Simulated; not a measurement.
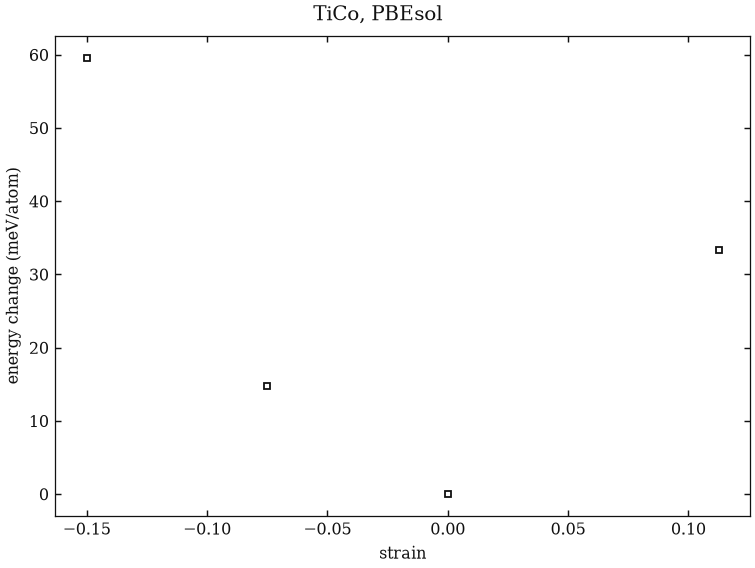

How it was computed, with an electronic-structure code: homogeneous strain of a crystal along one Voigt pattern with engineering shear, fractional coordinates fixed, by plane-wave density functional theory with PAW datasets, free energies less that of the undisturbed cell; scalar-relativistic. Level: PBEsol, collinear spin.

wave cutoff 420 eV; k mesh 20×20×20; occupations Gaussian; smearing width 0.15 eV; k shift (0, 0, 0) (mesh steps); start relaxed; strain pattern (0, 0, 0, 0, 1, 0) (xx yy zz yz xz xy with engineering shear).

Structure:
```yaml
crystal:
  lattice:
    - [2.93851, 0.00000, 0.00000]
    - [0.00000, 2.93851, 0.00000]
    - [0.00000, 0.00000, 2.93851]
  atoms:
    - { symbol: Ti, position: [0.00000, 0.00000, 0.00000] }
    - { symbol: Co, position: [0.50000, 0.50000, 0.50000] }
```

Energy change against strain for TiCo, space group Pm-3m (No. 221).

The energy rises on both sides of the starting structure, which is therefore the lowest of these points. The energy change is 59.61 meV/atom at strain −0.1500 and 33.36 meV/atom at 0.1125; the lowest computed point is at strain 0.0000 (0.00 meV/atom).

Note: state may not be the lowest.

Run times: 4 of the runs behind this (PBEsol single point; inputs of 2 atoms) took 17 to 87 s of wall time each, on one thread of Intel Xeon 6975P-C (Granite Rapids). Launch command: `dft run input.yaml --threads 1 --pin off --max-ram 2560MiB --backend cpu --events-out ev --progress --plain --runs-dir out`. The hosts were shared with other jobs. The program was a development build.
